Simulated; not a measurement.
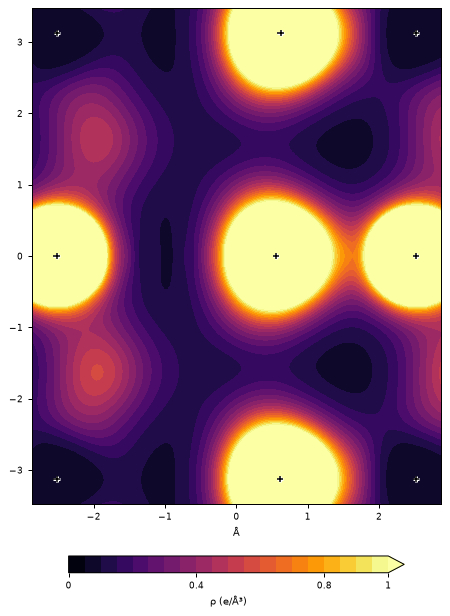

The valence pseudo-density on a plane through atoms (crosses mark nuclei in the plane).

Level of theory: DFT PBE, scalar-relativistic, plane waves, PAW.

Candidates:
A. Al3GaN4, a = 5.04 Å, b = 3.13 Å, c = 5.41 Å, α = 90.00°, β = 90.04°, γ = 90.00°. Space group Pm; a structure from a database of computed crystals, not necessarily the ambient phase; computed pressure about 5 GPa in this cell.
B. AlN, a = 3.13 Å, b = 3.13 Å, c = 5.02 Å, α = 90.00°, β = 90.00°, γ = 120.00°. Space group P6₃mc.
C. Si, a = 5.47 Å, b = 5.47 Å, c = 5.47 Å, α = 90.00°, β = 90.00°, γ = 90.00°. Space group Fd-3m.

Q: Which system is this?

A: Candidate A: Al3GaN4 on the (011) plane of the conventional cell, which holds Al, Ga and N. Al–N (1.90 Å): ρ at the midpoint is about 0.67 e/Å³. Ga–N (1.96 Å): ρ at the midpoint is about 0.74 e/Å³.

Run times: 3 timed runs behind this (PBE single point; inputs of 2 to 8 atoms) needed 3.8 to 60 s of wall time each, on 2 to 4 threads of Arm Neoverse N1 or Intel Xeon at 2.5 GHz (Skylake/Cascade Lake). The hosts were shared, so the times are rough. The program was a development build.
